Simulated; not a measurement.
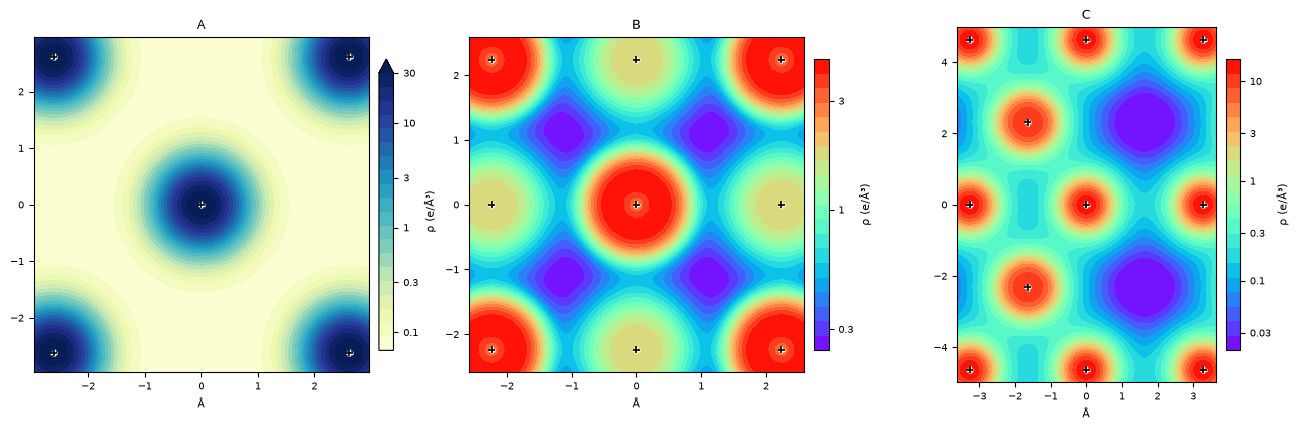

The valence charge density (pseudo) of 3 systems, each on a plane through atoms (crosses mark nuclei in the plane).

These are results of DFT PBE, scalar-relativistic, plane waves, PAW, not measurements.

System 1: Yb, the (100) plane of the conventional cell. Space group Fm-3m; computed without spin polarisation; no Hubbard U on the f states and no spin–orbit coupling.

```xyz
4
Lattice="5.2236 0.0000 0.0000 0.0000 5.2236 0.0000 0.0000 0.0000 5.2236" Properties=species:S:1:pos:R:3 pbc="T T T"
Yb    0.0000    0.0000    0.0000
Yb    2.6118    2.6118    0.0000
Yb    2.6118    0.0000    2.6118
Yb    0.0000    2.6118    2.6118
```

System 2: Sn$_{2}$Pt, the (101) plane of the conventional cell. Space group Fm-3m.

```xyz
12
Lattice="6.5535 0.0000 0.0000 0.0000 6.5535 0.0000 0.0000 0.0000 6.5535" Properties=species:S:1:pos:R:3 pbc="T T T"
Sn    1.6384    1.6384    1.6384
Sn    4.9151    4.9151    1.6384
Sn    4.9151    1.6384    4.9151
Sn    1.6384    4.9151    4.9151
Sn    4.9151    1.6384    1.6384
Sn    1.6384    4.9151    1.6384
Sn    1.6384    1.6384    4.9151
Sn    4.9151    4.9151    4.9151
Pt    0.0000    0.0000    0.0000
Pt    3.2767    3.2767    0.0000
Pt    3.2767    0.0000    3.2767
Pt    0.0000    3.2767    3.2767
```

System 3: TaC, the (010) plane of the conventional cell. Space group Fm-3m; computed without spin polarisation.

**Match each panel to its system.**

Panel A is system 1, Yb: the plane holds Yb. Yb–Yb (3.69 Å): ρ at the midpoint is about 0.08 e/Å³. Panel B is system 3, TaC: the plane holds Ta and C. Ta–C (2.24 Å): ρ at the midpoint is about 0.56 e/Å³. Panel C is system 2, Sn$_{2}$Pt: the plane holds Sn and Pt. Sn–Pt (2.84 Å): the density is about 0.34 e/Å³ at the midpoint.

Time and hardware: 3 timed runs behind this (PBE cell relaxation) took 3.9 to 14 s of wall time each, on 2 to 4 threads of Arm Neoverse V2 or Intel Xeon 6975P-C (Granite Rapids). Launch command of the longest: `dft run input.yaml --threads 4 --pin off --max-ram 10240MiB --backend cpu --events-out ev --progress --plain --runs-dir out`. The hosts were shared, and the program was a development build.
